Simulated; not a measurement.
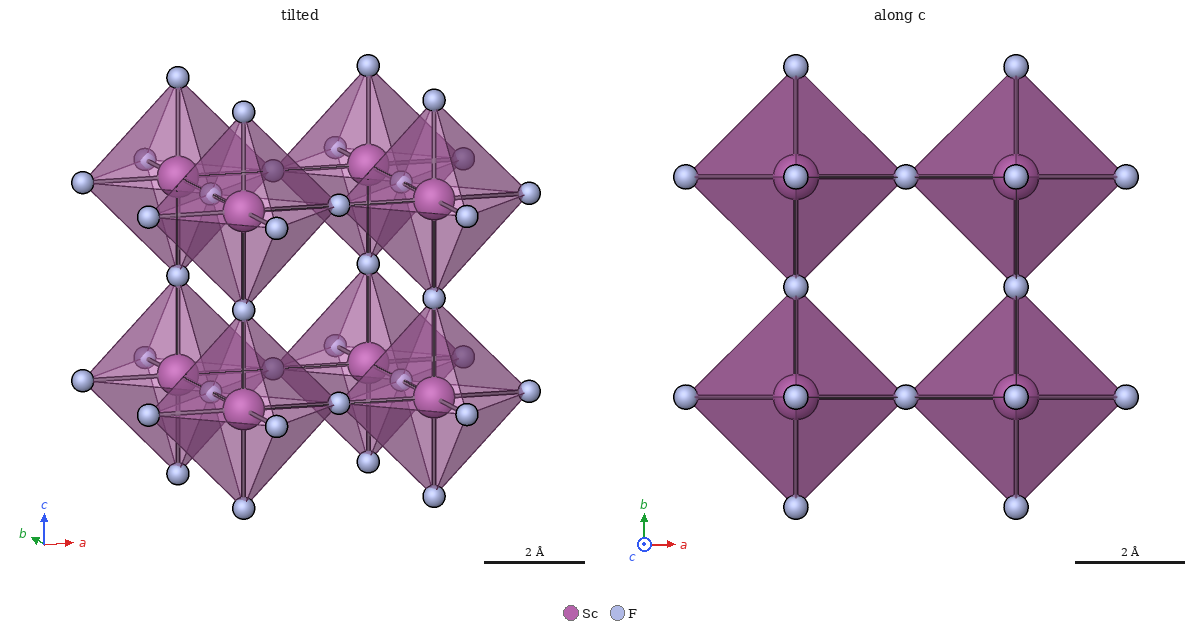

The crystal in a polyhedral representation, seen slightly off an axis and along the c axis. The conventional unit cell is drawn as a box. Some atoms of the next cells are drawn as well. Cell: a = 4.06 Å, b = 4.06 Å, c = 4.06 Å, α = 90.00°, β = 90.00°, γ = 90.00°.

The model was built from a structure as deposited in the Crystallography Open Database. Earlier steps of the study may have refined or changed the cell and positions. A calculation with the program used it as input.

### Summary of the structure:

The compound is ScF3. Its lattice is primitive cubic, its space group Pm-3m (No. 221). Among the common structure types it is ReO₃ type. Cell content 1 Sc, 3 F; Z = 1. The polyhedra are ScF6 octahedra; they share corners. Sc is coordinated by six F in an octahedral arrangement at about 2.0 Å. Each F is bonded to two Sc in a linear arrangement at about 2.0 Å.

Level of theory and settings: DFT PBE, scalar-relativistic, plane waves, PAW, E_cut = 420 eV, k-points about 0.26 Å⁻¹ apart, Gaussian smearing of 0.02 eV, no spin polarisation.

### Does it come out as a metal, or with a gap?

An insulator at this level, with a gap of 6.15 eV, indirect.

### State the Bader charges by element.

Sc +2.23 e; F -0.74 e.

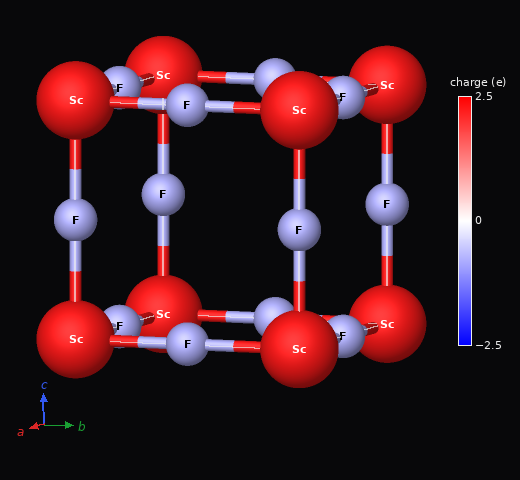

The atoms coloured by those charges. The run's cell of 4 atoms is drawn, so axes and origin can differ from the first picture.

### Does the calculation find this structure at rest?

Yes. All forces vanish to within 0.01 eV/Å. The pressure is 0.0 GPa, close to zero.

Time and hardware: the PBE single point behind this (4 atoms in its input) took 22 s of wall time on one thread (processor not recorded). The program was a development build.
